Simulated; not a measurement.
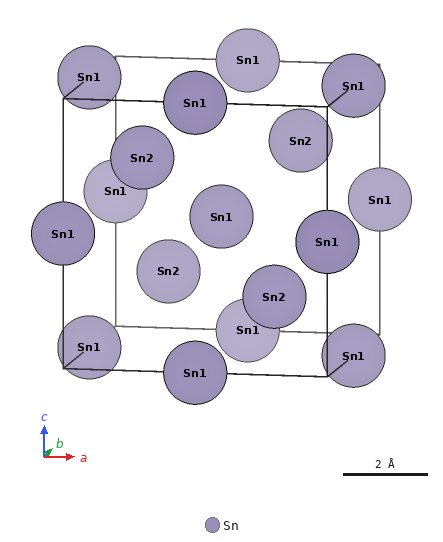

**Figure 1.** The structure as given in the input (spheres-only view of the cell 4 times as large as that of the calculation, set on its symmetry axes, seen slightly off an axis; atoms are numbered from 1 in the order of the input). An atom can appear more than once, as a periodic image.

# Run report: Sn, single-point calculation

Sn (2 atoms in the cell), computed with DFT r2SCAN, scalar-relativistic, plane waves, PAW, no spin polarisation.

The structure derives from an entry of the Crystallography Open Database. It belongs to a series of runs on one base structure; here: strain +0.0075 x Voigt [1, -1, 0, 0, 0, 0], atoms carried along. Figures and captions count atoms from 1; the log counts them from 0 in places.

## Input
```yaml
crystal:
  lattice:
    - [0.0, 3.221258, 3.2456]
    - [3.269942, 0.0, 3.2456]
    - [3.269942, 3.221258, 0.0]
  atoms:
    - { symbol: Sn, position: [0.5, 0.5, 0.5] }
    - { symbol: Sn, position: [0.75, 0.75, 0.75] }
basis:
  ecutwfc: 500
kpoints:
  mp_grid: { grid: [12, 12, 12] }
hamiltonian:
  xc: r2scan
scf:
  occupations: { method: gaussian, width: 0.15 }
output:
  forces: true
  stress: true
  eigenvalues: true
  write_density: true
  write_potential: true
  elf: true
  volumetric_format: npy
```

Launch command:
```bash
dft run input.yaml --threads 1 --pin off --max-ram 2560MiB --backend cpu --events-out ev --progress --plain --runs-dir out
```

## The program's output
```
Engine: dft, x86_64-unknown-linux-gnu
Pseudopotentials: kind: paw
Pseudopotential: Sn, paw, valence charge 14, recommended cutoff 500 eV (meta_gga), Sn.paw
Functional definition: r2SCAN
  parameter k0 = 0.174
  parameter k1 = 0.065
  parameter a1 = 4.9479
  exchange = r2scan_x(k0 = k0, k1 = k1, a1 = a1)
  correlation = r2scan_c
Crystal: 2 atoms, lattice volume = 68.374 Å³
Basis set: ecut = 500 eV, 1767 PW (Γ), exchange–correlation on 144×144×144 points (64 copies of the dense FFT grid, shifted against one another)
Bands: 18, of which v1, the nominal top of the filled ones, is band 14 counted from 1 (13 counted from 0)
Symmetry: 8 space group operations
Space group: Fddd (ITA 70), of the structure as read, at distance tolerance 4.1e-5 Å
k-points: 280 of 1728
Non-local potential: Sn, projectors of the file, l = 0: 2, l = 1: 2, l = 2: 2, l = 3: 2
PAW form: soft (Blöchl's): semilocal exchange-correlation on the pseudo side does not see the compensation charge
PAW frozen core: Sn, regenerated for the run's functional (the file was generated under x = pbe(κ = 0.804, μ = 0.2195149727645171), c = pbe(β = 0.06672455060314922))
PAW one-centre angular grid: Sn, 590 points (default); XC on 249 of its mesh's 2787 points in the sphere
Initial density: superposition of atomic densities (neutral atoms: chi_scale 0, normalization atom), corrected by the library's trained network
Initial wavefunctions: pseudopotential atomic-orbital guess
Functional: x = r2scan, c = r2scan; τ floored in thin density (d = 2e-4 eV/Å³)
SCF iter   1: F=—  HF=-12077.259119 eV  |F-HF|=—  |Δ(HF+E_count)|=         —  Δρ=4.86e-3  dr2=6.75e-3  dr2_τ=5.17e-3  ethr=1.77e-3  ⟨swp⟩=5.4  Hψ=25640  notcnv=0
preconditioner: auto → Kerker (q_TF=auto, 2.351 Å⁻¹)  [metal: Δε(μ)=0.052 eV  Ē_g=21.009 eV  σ=0.150 eV  W_gap=0.19  n_scr=14 (ndim 8)  ℏωp=23.8 eV  f_vac=0.098  D(μ)=0.08/eV (n_scr^D=0)]
SCF iter   2: F=—  HF=-12077.268001 eV  |F-HF|=—  |Δ(HF+E_count)|=   8.88e-3  Δρ=2.31e-3  dr2=1.64e-3  dr2_τ=2.69e-5  ethr=2.41e-5  ⟨swp⟩=2.1  Hψ=11300  notcnv=0
SCF iter   3: F=—  HF=-12077.268028 eV  |F-HF|=—  |Δ(HF+E_count)|=   2.72e-5  Δρ=7.13e-4  dr2=2.05e-4  dr2_τ=5.28e-6  ethr=5.87e-6  ⟨swp⟩=1.0  Hψ=5040  notcnv=0
SCF iter   4: F=—  HF=-12077.268019 eV  |F-HF|=—  |Δ(HF+E_count)|=   9.24e-6  Δρ=1.41e-4  dr2=3.07e-5  dr2_τ=1.40e-7  ethr=7.32e-7  ⟨swp⟩=2.0  Hψ=8961  notcnv=0
SCF iter   5: F=—  HF=-12077.268023 eV  |F-HF|=—  |Δ(HF+E_count)|=   3.42e-6  Δρ=6.93e-5  dr2=4.85e-6  dr2_τ=4.95e-8  ethr=1.10e-7  ⟨swp⟩=2.0  Hψ=6161  notcnv=0
SCF iter   6: F=—  HF=-12077.268022 eV  |F-HF|=—  |Δ(HF+E_count)|=   4.51e-7  Δρ=1.44e-5  dr2=1.16e-7  dr2_τ=3.32e-9  ethr=1.73e-8  ⟨swp⟩=2.0  Hψ=8962  notcnv=0
SCF iter   7: F=-12077.268022 eV  HF=-12077.268022 eV  |F-HF|=2.25e-9  |Δ(HF+E_count)|=   2.13e-8  Δρ=3.71e-6  dr2=9.09e-9  dr2_τ=7.48e-11  ethr=3.57e-10  ⟨swp⟩=9.7  Hψ=34157  notcnv=0
SCF 1 converged in 7 iterations: F = -12077.268022 eV  dr2 = 9.09e-9
  greatest PAW one-centre occupation: 0.990 electrons in one spin orbital (limit 2), on the Sn atom at site 1 (counted from 0), in its partial waves of l = 2
SCF converged after 7 iterations
Free energy (F): -12077.268022 eV
Harris-Foulkes:  -12077.268022 eV  (|F-HF|=2.25e-9)
Internal energy: -12077.267278 eV  (E = F + TS)
E sigma→0 (E₀):  -12077.267650 eV
Entropy (-TS):   -0.000744 eV (-0.372 meV/atom)
Fermi energy:    7.791777 eV
--- Per-component energies (eV) ---
  E_band       = -267.455324
  E_kinetic    = 374.226984
  E_local      = -2302.368306  (includes V_loc(G=0)·N_el)
  E_nonlocal   = -64.788206
  E_hartree    = 1327.007385
  E_xc         = -748.161196
  E_vxc        = -207.776363  (∫ρ·V_xc dr)
  E_paw        = -8322.406353  (= ΣΔE_a)
  E_vpaw       = -734.056854  (= ΣTr[D̂ρ^β])
  E_aug_tail   = -0.000001  (compensation charges beyond the density's cutoff)
  E_vtau       = 13.296866  (kinetic-family band-sum trace: ∫τ·v_τ [+ j·A + Jᵃ·Aᵃ] dr)
  E_ewald      = -2342.248224
  E_core_change = 1.470640  (= ΣΔE_core)
  E_smearing   = -0.000744  (= −TS)
  E_closure    = 0.000000  (closes the sum)
  Σ components = -12077.268022   (vs F -12077.268022, Δ=0.00e0)
--- Forces (eV/Å), atoms counted from 1 ---
  atom   1  Sn     0.00000000     0.00000000     0.00000000
  atom   2  Sn     0.00000000     0.00000000     0.00000000
  max |Σ_I F_I| component: 0.00e0 eV/Å
--- Stress (GPa, compression-positive) ---
        1.349134       0.000000       0.000000
        0.000000       1.886621       0.000000
        0.000000       0.000000       1.627969
  P = ⅓ Tr σ = 1.6212 GPa (16.212 kbar)
--- Band table (eV; the first three rows and the last of 280) ---
  k-point 0: bands = ["-14.7131", "-14.7097", "-14.7064", "-14.6471", "-14.6447", "-14.3259", "-14.3215", "-14.3169", "-14.3078", "-14.3031", "-3.3754", "7.3886", "7.7050", "7.7592", "7.8113", "9.9417", "9.9759", "10.0096"]
  k-point 1: bands = ["-14.7178", "-14.7141", "-14.7073", "-14.6388", "-14.6367", "-14.3349", "-14.3332", "-14.3226", "-14.2950", "-14.2944", "-3.3043", "6.2539", "7.5782", "7.6411", "8.4019", "10.1448", "10.1803", "10.3266"]
  k-point 2: bands = ["-14.7290", "-14.7250", "-14.7031", "-14.6214", "-14.6198", "-14.3507", "-14.3499", "-14.3292", "-14.2825", "-14.2808", "-3.0939", "4.8777", "7.2567", "7.3261", "8.4558", "10.5606", "10.5829", "11.3248"]
  k-point 279: bands = ["-14.7638", "-14.7638", "-14.6225", "-14.6225", "-14.4734", "-14.4734", "-14.3863", "-14.3863", "-14.2391", "-14.2391", "-0.1032", "-0.1032", "5.0786", "5.0786", "8.6744", "8.6744", "15.8990", "15.8990"]
```

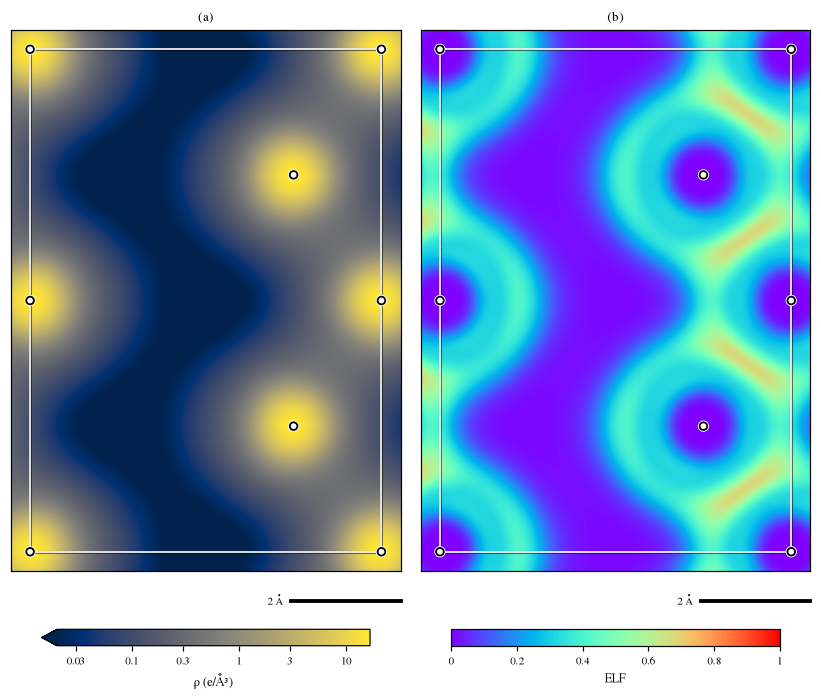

**Figure 2.** (a) valence charge density (pseudo); (b) ELF on the (011) plane of the conventional cell. Circles mark the nuclei in the plane (Sn). Atoms in the plane: Sn. Sn–Sn (2.81 Å): ρ at the midpoint is about 0.37 e/Å³; the ELF peaks at about 0.70 between the atoms. Away from the nuclei the density in this plane falls to 0.01 e/Å³ at its lowest. The plotted fields are those of the smooth pseudo-waves, so they aren't physical inside the PAW spheres.

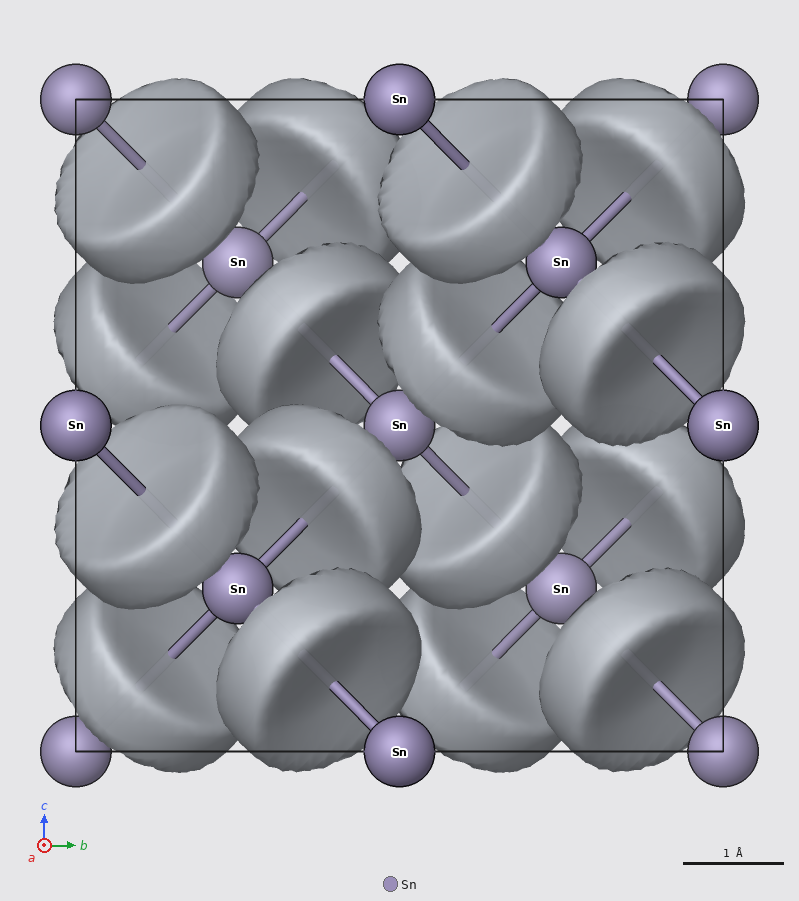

**Figure 3.** Isosurface of the electron localisation function at 0.45 (grey), seen along the a axis. Only the valence region is drawn (cores and ρ < 0.01 e/Å³ removed). Sticks mark near contacts. The outline is the cell set on symmetry axes. The ELF exceeds this value in 16 regions between bonded Sn–Sn atoms (shared pairs), counted in one cell of 8 atoms. Along the contacts the grid gives the following. Sn–Sn (2.81 Å): the ELF peaks at about 0.70 between the atoms.

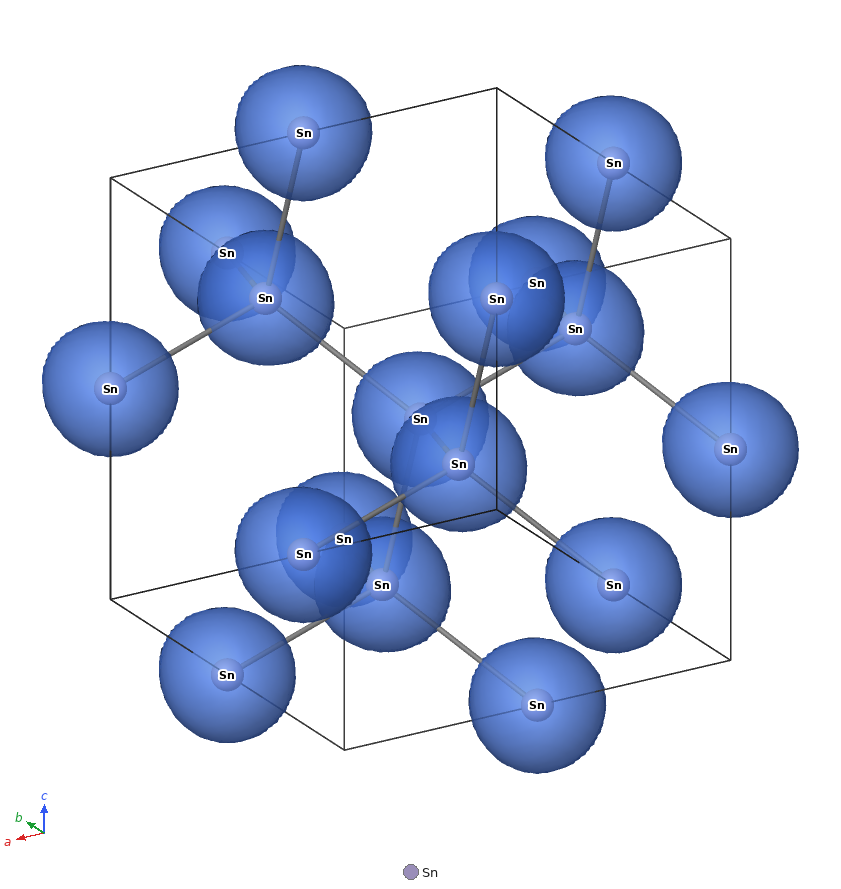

**Figure 4.** Isosurface of the valence charge density (pseudo) at 0.6 e/Å³ (blue), seen at an oblique angle. Sticks mark near contacts. The outline is the cell set on symmetry axes. At this value the density breaks into separate islands; it holds about 70 % of the electrons treated as valence (semicore included). It is pinched off along the Sn–Sn (2.81 Å) contacts. On the grid the lowest density along these lines, outside the cores, is 0.37 e/Å³ (Sn–Sn, 2.81 Å).

## Results in brief

- outcome: converged
- space group (tolerance 0.01 Å): Fddd (70)
- electrons treated: 28
- free energy: −12077.2680 eV
- Fermi energy: 7.792 eV
- gap on the k-point mesh: 0.05 eV
- pressure: 1.62 GPa
- largest force (length of the vector): under 0.001 eV/Å
- hardware: 1 thread of Intel Xeon @ 2.50GHz (Skylake/Cascade Lake), 189 GiB of memory available, shared host
- wall time: 88 s
- peak memory: 0.81 GiB
